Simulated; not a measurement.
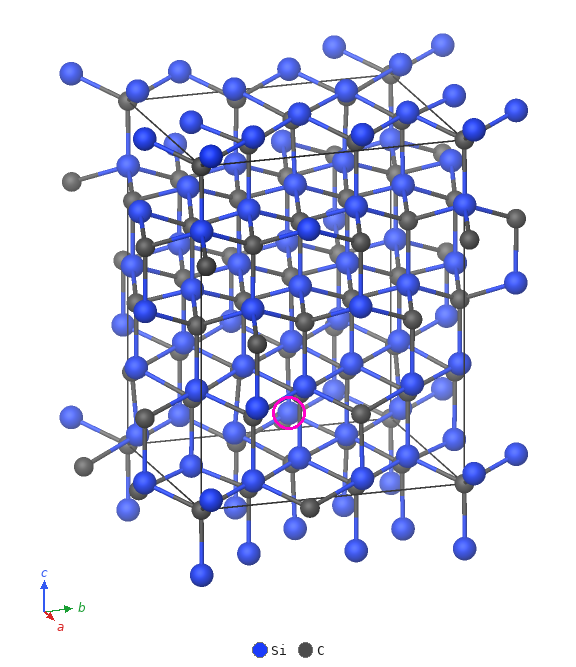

View slightly off an axis, drawn as a ball-and-stick model. The simulation cell is drawn as a box. Neighbours across the faces are drawn wherever a bond reaches them.

Cell constants: a = 8.19 Å, b = 8.19 Å, c = 10.13 Å, α = 90.00°, β = 90.00°, γ = 98.21°.

The composition is Si₃₂C₃₁.

Q: To which atoms is each C bonded?

A: Four Si in a tetrahedral arrangement at about 1.9 to 2.0 Å.

Q: Which atom does the ring mark, and what are its neighbours?

A: It is a silicon atom, bonded to four C in a tetrahedral arrangement at about 1.9 Å.

Q: What is the topology of the bonding, in broad terms?

A: The bonds build a three-dimensional framework.

It derives from a structure listed in the Materials Project, repeated into a supercell with a point defect put in. The atoms were relaxed in a fixed cell with the program, DFT PBE, scalar-relativistic, plane waves, PAW.

Time and hardware: the PBE relaxation behind this (63 atoms in its input) needed 2 min of wall time on 8 threads of Intel Xeon at 2.7 GHz, with a peak memory of 2.6 GiB. The host was shared with other jobs. The program was a development build.
